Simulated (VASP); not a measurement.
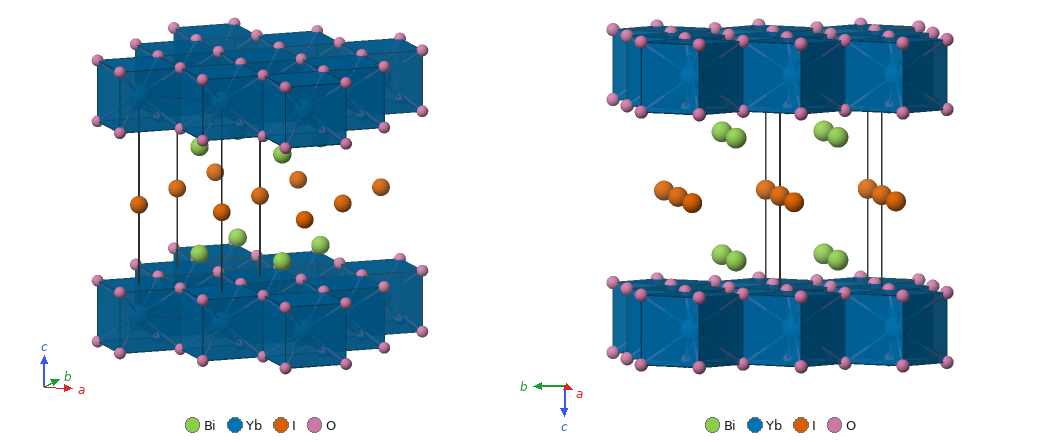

Polyhedra are drawn about Yb (bonds: O–Yb below 2.6 Å); other atoms are plain spheres. Two views of the same piece.

System YbBi2IO4 (space group P4/mmm, No. 123); source of the atomic positions: an entry of the Crystallography Open Database, as set up for an electronic-structure calculation.

Sharing among the drawn polyhedra:

```tsv
site	polyhedron	corner-sharing neighbours	edge-sharing	face-sharing	bond (Å)
Yb	YbO8 cube	0	4	0	2.34
```

They form layers of edge-sharing cubes parallel to (001). Their corner atoms also have Bi as close neighbours (those links are not drawn).

The PBE single point behind this (8 atoms in its input) needed 14 min of wall time on one MPI rank of AMD EPYC 9R45 (Zen 5). The command was `mpirun -np 1 vasp_std > vasp.out`. The host was shared with other jobs, which can slow a run.
